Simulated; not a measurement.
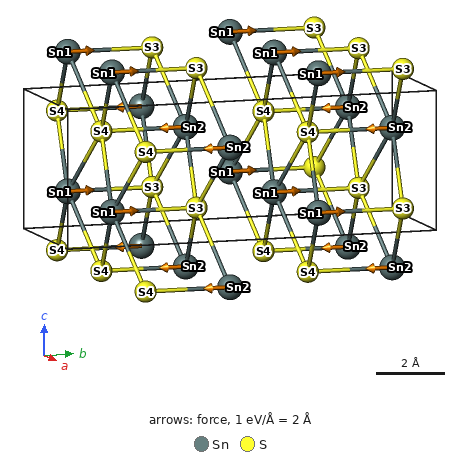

Starting geometry of crystalline SnS (set up in Cmcm) with the computed forces as orange arrows. Style: ball-and-stick. Shown: the conventional cell (2 times the calculation's cell), slightly off an axis. Lengths and directions refer to the drawn axes.

These are results of DFT, PBE, plane-wave PAW, default files, scalar-relativistic, frozen cores, not measurements.

Input
```yaml
crystal:
  lattice:
    - [2.074, -5.74, 0.0]
    - [2.074, 5.74, 0.0]
    - [0.0, 0.0, 4.177]
  atoms:
    - { symbol: Sn, position: [0.88, 0.12, 0.25] }
    - { symbol: Sn, position: [0.12, 0.88, 0.75] }
    - { symbol: S, position: [0.651, 0.349, 0.25] }
    - { symbol: S, position: [0.349, 0.651, 0.75] }
kpoints:
  mp_grid: { grid: [7, 7, 7] }
scf:
  occupations: { method: fermi_dirac, width: 0.02 }
hamiltonian:
  xc: pbe
  pseudopotentials: { kind: paw, frozen_core: stored }
output:
  forces: true
  stress: true
  populations: true
  efg: { quadrupole_moments_barn: { Sn: -0.132, S: -0.0694 } }
  write_density: true
  write_potential: true
  elf: true
  volumetric_format: npy
relax:
  f_tol: 0.02
  max_steps: 60
```

Launched with:
```bash
dft run input.yaml --threads 1 --pin off --max-ram 3072MiB --backend cpu --events-out ev --progress --plain --runs-dir out
```

Is this structure relaxed? If not, where do the atoms go?

It isn't relaxed: the largest force vector, on Sn atoms, is 0.43 eV/Å. The final displacements follow the starting forces only in part (cosine between the two patterns 0.85). The energy falls by 8.4 meV per atom in 1 accepted move (2 points after the start). The largest force component goes from 0.43 to 0.006 eV/Å. The line search rejected the trial step at point 1 of the run. The largest moves, 0.084 Å, are those of Sn1 and Sn2. Sn2 goes along −b. By element the largest moves are Sn 0.084 Å, S 0.043 Å. The cell stays as it was. Near-neighbour distances that change, for instance: Sn1–S3 2.629 → 2.588 Å, Sn1–S4 2.965 → 2.952 Å. Among the angles between lasting bonds that change: S4–Sn1–S4 166.2° → 171.1°, Sn1–S4–Sn1 166.2° → 171.1°, S3–Sn1–S4 83.1° → 85.5°. The space group stays Cmcm (No. 63).

Run time: the run behind this (4 atoms in its input) took 13 s of wall time on one thread of AMD EPYC 9R14 (Zen 4), with a peak memory of 0.5 GiB. The host was shared, and the program was a development build.
